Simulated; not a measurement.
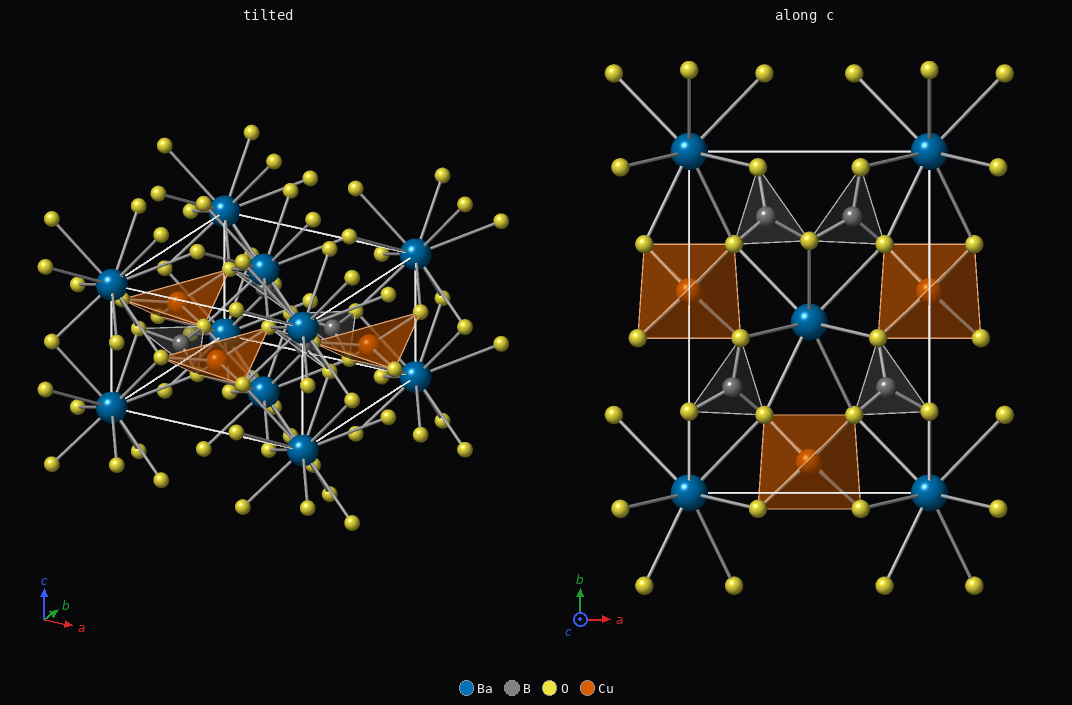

The image is a polyhedral drawing of a crystal, viewed slightly off an axis and along the c axis. The frame is the conventional unit cell; atoms at its boundary are shown with their periodic copies. Some atoms of the next cells are drawn as well. Cell: a = 6.585 Å, b = 9.307 Å, c = 4.032 Å, α = 90.00°, β = 96.14°, γ = 90.00°.

State composition, symmetry and coordination.

The structure is one of BaCuB2O5. The symmetry is that of C2 (No. 5), on a base-centred monoclinic lattice. Cell content 2 Ba, 2 Cu, 4 B, 10 O; Z = 2. Around each Ba lie ten O at about 2.7 to 3.0 Å. The neighbours of B are three O in a trigonal planar arrangement at about 1.4 Å. The coordination shell of Cu holds four O at about 1.9 to 2.0 Å. O takes three kinds of site: 2b with two B and two Ba (about 1.4 Å to B, 3.0 Å to Ba); 4c with two Ba, one Cu and one B (about 3.0 Å to Ba, 2.0 Å to Cu, 1.4 Å to B); 4c with two Ba, one B and one Cu in a distorted tetrahedral arrangement (about 2.7 to 2.8 Å to Ba, 1.4 Å to B, 1.9 Å to Cu). With all bonds counted the structure is a three-dimensional framework. Leaving out the bonds to Ba, what remains is CuB2O5 layers parallel to (001).

About the cell: it is a structure as deposited in the Crystallography Open Database, scaled to 104.7 % of the listed volume, and it is unrelaxed. It was run through an electronic-structure code as a DFT input.

At this level of theory the cell isn't at rest (force components up to 0.6 eV/Å), so its distances can differ from those at equilibrium, the more so the softer the solid.

Timing: the run behind this (9 atoms in its input) needed 25 s of wall time on one thread (processor not recorded). The program was a development build.
